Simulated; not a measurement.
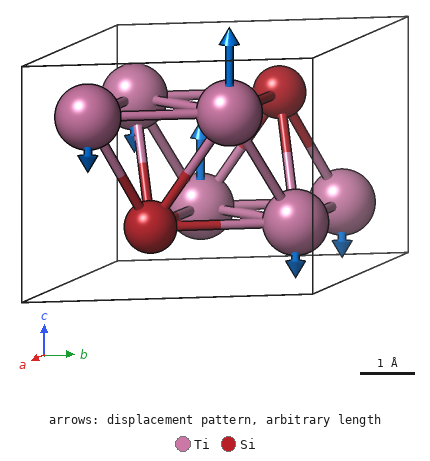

One vibrational mode of crystalline Ti$_{3}$Si at the zone centre. The blue arrows are the displacements of the atoms (eigenvector over the root of the mass), of arbitrary overall length and sign. Style: ball-and-stick. Shown: the cell of the calculation, slightly off an axis.

Computed with an electronic-structure code, DFT PBEsol, scalar-relativistic, plane waves, PAW.

Input file:
```yaml
crystal:
  lattice:
    - [5.5798487671, 0.0, 0.0]
    - [-2.7899243836, 4.8322907816, 0.0]
    - [0.0, 0.0, 4.488098078]
  atoms:
    - { symbol: Ti, position: [0.3426839998, 0.1713419999, 0.75] }
    - { symbol: Ti, position: [0.8286580001, 0.1713419999, 0.75] }
    - { symbol: Ti, position: [0.8286580001, 0.6573160002, 0.75] }
    - { symbol: Ti, position: [0.6573160002, 0.8286580001, 0.25] }
    - { symbol: Ti, position: [0.1713419999, 0.8286580001, 0.25] }
    - { symbol: Ti, position: [0.1713419999, 0.3426839998, 0.25] }
    - { symbol: Si, position: [0.3333333333, 0.6666666667, 0.75] }
    - { symbol: Si, position: [0.6666666667, 0.3333333333, 0.25] }
basis:
  ecutwfc: 420
kpoints:
  mp_grid: { grid: [6, 6, 8] }
hamiltonian:
  xc: pbesol
scf:
  occupations: { method: fermi_dirac, width: 0.15 }
output:
  eigenvalues: true
phonons:
  method: dfpt
  eigenvectors: true
```

Command:
```bash
dft run input.yaml --threads 2 --pin off --max-ram 7168MiB --backend cpu --events-out ev --progress --plain --runs-dir out
```

The frequencies depend somewhat on the k-mesh and the smearing.

Give the symmetry, activity and frequency of this mode.

This is the E₂u mode (doubly degenerate; one member of the set is drawn) at 7.48 THz, optical level 6 of 13, counted from below (close levels taken together), silent by symmetry (neither infrared- nor Raman-active). The Si atoms stay at rest; atoms of one kind move against one another, with no net shift of their sublattice; it stretches the Ti–Ti bonds (2.79 Å).

The PBEsol phonon run behind this took 4.1 min of wall time on 2 threads of Arm Neoverse V1, with a peak memory of 2.3 GiB. The host was shared, so the time is rough. The program was a development build.
